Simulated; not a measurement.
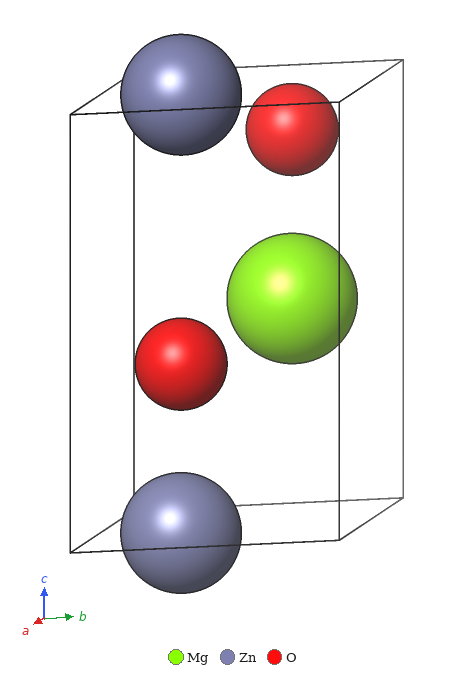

The crystal in a spheres-only representation, seen slightly off an axis. The simulation cell is drawn as a box.

```yaml
crystal:
  lattice:
    - [3.29881, 0.00000, 0.00000]
    - [-1.64941, 2.85686, 0.00000]
    - [0.00000, 0.00000, 5.20337]
  atoms:
    - { symbol: Mg, position: [0.33333, 0.66667, 0.49683] }
    - { symbol: Zn, position: [0.66667, 0.33333, 0.00375] }
    - { symbol: O, position: [0.33333, 0.66667, 0.88239] }
    - { symbol: O, position: [0.66667, 0.33333, 0.38903] }
```

The calculation used an electronic-structure code, DFT PBE, scalar-relativistic, plane waves, PAW, with a 420 eV plane-wave basis, a 9×9×6 sampling of the Brillouin zone, Gaussian smearing of 0.02 eV, no spin polarisation.

### What charge does Bader's analysis assign to each element?

Mg +1.71 e; Zn +1.19 e; O -1.56 to -1.33 e.

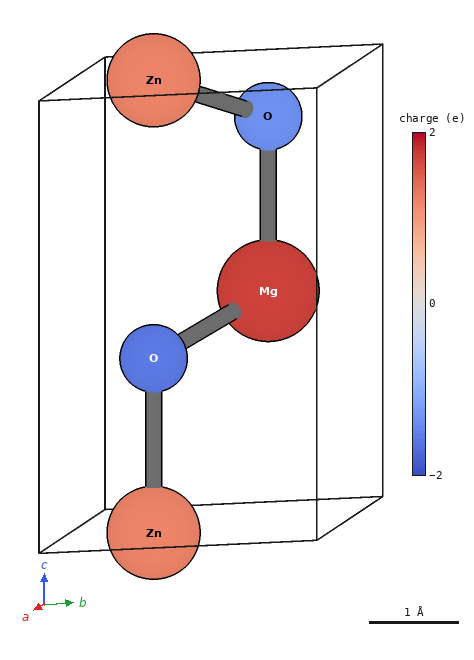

The atoms coloured by those charges.

Source of the structure: a structure listed in the Materials Project. Earlier steps of the study may have refined or changed the cell and positions. It was the input of a calculation with the program.

Time and hardware: the PBE single point behind this (4 atoms in its input) took 53 s on one thread of Arm Neoverse V2. Command: `dft run input.yaml --threads 1 --pin off --max-ram 2560MiB --backend cpu --events-out ev --progress --plain --runs-dir out`. The host was shared with other jobs. The program was a development build.
